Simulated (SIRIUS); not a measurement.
**Energy of SrO along an even scaling of the cell**

System: SrO (Fm-3m, 2 atoms in the cell).
Method: Kohn-Sham DFT of a periodic cell, PBEsol, dojo-sr-pbesol-0.4.1-standard, no spin polarisation (SIRIUS 7.10.0).

The 7 runs differ only in the geometry, by an even scaling of the cell at fixed fractional positions. The structure derives from an entry of the Crystallography Open Database.

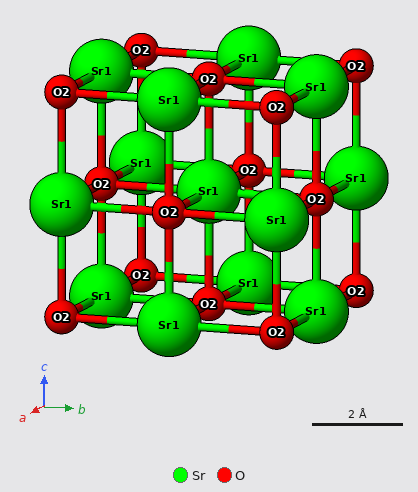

Figure 1. The structure of run 4 (ball-and-stick view of the cell 4 times as large as that of the calculation, set on its symmetry axes, seen slightly off an axis; atoms are numbered from 1 in the order of the input).

## Input of run 4
```
{
  "control": {
    "processing_unit": "cpu",
    "verbosity": 2,
    "num_bands_to_print": 15,
    "print_forces": true,
    "print_stress": true
  },
  "parameters": {
    "electronic_structure_method": "pseudopotential",
    "xc_functionals": ["XC_GGA_X_PBE_SOL", "XC_GGA_C_PBE_SOL"],
    "gk_cutoff": 9.2,
    "pw_cutoff": 18.4,
    "ngridk": [9, 9, 9],
    "shiftk": [0, 0, 0],
    "smearing": "fermi_dirac",
    "smearing_width": 0.0018374661,
    "num_bands": 15,
    "num_mag_dims": 0,
    "num_dft_iter": 100,
    "energy_tol": 1e-08,
    "density_tol": 1e-06
  },
  "iterative_solver": {
    "type": "davidson",
    "min_tolerance": 1e-09,
    "tolerance_scale": [0.1, 0.25]
  },
  "mixer": {
    "type": "anderson",
    "beta": 0.7,
    "max_history": 8
  },
  "settings": {
    "tol_ne": 1e-10,
    "pseudo_grid_cutoff": 6.5
  },
  "unit_cell": {
    "lattice_vectors": [
      [0.0, 0.707106781187, 0.707106781187],
      [0.707106781187, 0.0, 0.707106781187],
      [0.707106781187, 0.707106781187, 0.0]
    ],
    "lattice_vectors_scale": 6.8583759662,
    "atom_coordinate_units": "lattice",
    "atom_types": ["Sr", "O"],
    "atom_files": {
      "O": "O.json",
      "Sr": "Sr.json"
    },
    "atoms": {
      "Sr": [
        [0.5, 0.5, 0.5]
      ],
      "O": [
        [0.0, 0.0, 0.0]
      ]
    }
  }
}
```

Command:
```bash
upf_to_json O.upf
upf_to_json Sr.upf
OMP_NUM_THREADS=1 sirius.scf --input=sirius.json --output=out.json --task=0
```

Lattice vectors (Å) and fractional positions of run 4:
```
   0.000000    2.566300    2.566300
   2.566300    0.000000    2.566300
   2.566300    2.566300    0.000000
Sr  0.500000  0.500000  0.500000
O   0.000000  0.000000  0.000000
```

Run 5 has the same physical settings and fractional positions; its lattice vectors (Å) are:
```
   0.000000    2.583296    2.583296
   2.583296    0.000000    2.583296
   2.583296    2.583296    0.000000
```

## Results, with one run withheld

```csv
run,volume per atom (Å³),"free energy per atom, from the lowest run given (meV)",pressure (GPa),gap on the mesh (eV)
1,15.887,14.70,5.71,3.22
2,16.225,5.18,3.31,3.24
3,16.563,0.45,1.17,3.25
4,16.901,0.00,−0.75,3.27
5,17.239,?,?,?
6,17.577,10.20,−4.00,3.29
7,17.915,20.08,−5.38,3.29
```

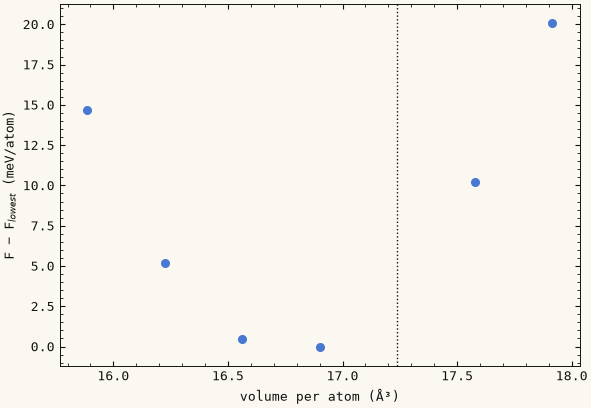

Figure 2. Free energy per atom of the runs given; the dotted line marks run 5.

What should run 5 give?

A cubic polynomial in V^(−2/3) (the Birch–Murnaghan form), fitted to the 6 runs given, misses them by under 0.01 meV per atom. With x = V^(−2/3) − 0.15233 Å⁻², it reads F = −0.25669 − 297.86 x + 4.7443e+05 x² + 8.131e+05 x³ (meV per atom). At run 5 it gives 3.39 meV per atom, and the run itself gives 3.39. The slope of the fit gives a pressure −dF/dV of −2.45 GPa there, and the run prints −2.47 GPa. The fit has its minimum at 16.768 Å³ per atom, where V d²F/dV² gives 94 GPa: the bulk modulus at this level, since symmetry fixes the shape and the positions. The gap on the mesh goes, without turning, from 3.22 eV in run 1 to 3.29 eV in run 7; run 5 has 3.28 eV. These are gaps of this functional on this mesh, which can miss the band edges; they aren't the measured gap.

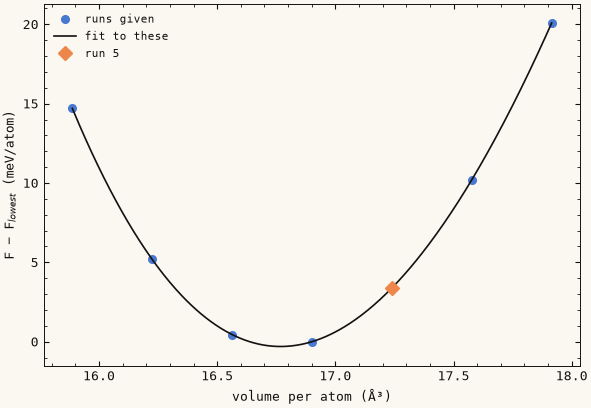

Figure 3. The fit and the withheld run.

## Some lines of the output (run 5)
```
[...]
[find] Total energy                   :     -50.80955748 (Ha),    -101.61911497 (Ry)
[find] Free energy (E-TS)             :     -50.80955748 (Ha),    -101.61911497 (Ry)
[find] band gap (eV)                  :       3.27742040
[find] Efermi                         :       0.32876176
[find] Total energy                   :     -50.80955749 (Ha),    -101.61911499 (Ry)
[find] Free energy (E-TS)             :     -50.80955749 (Ha),    -101.61911499 (Ry)
[find] band gap (eV)                  :       3.27714262
[find] Efermi                         :       0.32875504
[find] Total energy                   :     -50.80955750 (Ha),    -101.61911499 (Ry)
[find] Free energy (E-TS)             :     -50.80955750 (Ha),    -101.61911499 (Ry)
[find] band gap (eV)                  :       3.27705165
[find] Efermi                         :       0.32875373
[find] band gap (eV)                  :       3.27700300
[find] Efermi                         :       0.32874999
```

Timing: 7 timed runs behind this (PBEsol single point; inputs of 2 atoms) needed 35 to 40 s of wall time each (median 37 s), on one thread of Arm Neoverse V2. The hosts were shared with other jobs, which can slow a run.
